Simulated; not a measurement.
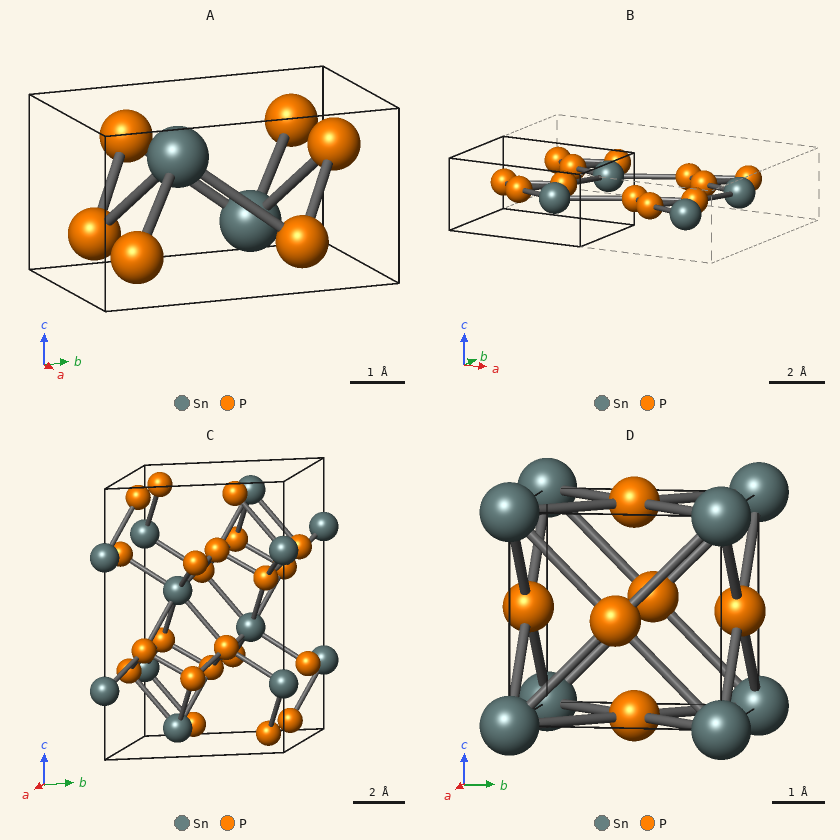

Four structures of SnP3, each relaxed to rest (conventional cells in solid outline, small ones repeated, each panel with its own scale). Method: DFT PBE, scalar-relativistic, plane waves, PAW, without spin polarisation.

Question: Give the type and space group of each panel.

Answer: A: 8 atoms a cell on a primitive hexagonal lattice, P6_3/mmc; B: 4 atoms a cell on a primitive hexagonal lattice, P-6; C: 24 atoms a cell on a rhombohedral (trigonal R) lattice, R-3m; D: Cu₃Au (L1₂) type, Pm-3m.

Question: Rank them by energy, lowest first.

Answer: C, then A (+329 meV/atom), B (+404 meV/atom) and D (+739 meV/atom), energies at zero smearing.

Question: Collect the results in a table.

Answer:
| panel | structure | E − E(lowest) (meV/atom) | volume (Å³/atom) | gap (eV) |
| --- | --- | --- | --- | --- |
| C | R-3m | 0 | 21.6 | metal |
| A | P6_3/mmc | 329 | 19.1 | metal |
| B | P-6 | 404 | 27.9 | metal |
| D | Pm-3m | 739 | 18.2 | metal |

Some of these may be structure types tried for this composition rather than known phases, and the most stable form need not be among them. Gaps are taken on the k-mesh, the band path or extra points of each run.

Timing: 4 timed runs behind this (PBE cell relaxation; inputs of 4 to 8 atoms) took 14 s to 6 min of wall time each, on 1 to 4 threads of Arm Neoverse V1 or Intel Xeon 6975P-C (Granite Rapids), where recorded. Some hosts were shared with other jobs. The program was a development build.
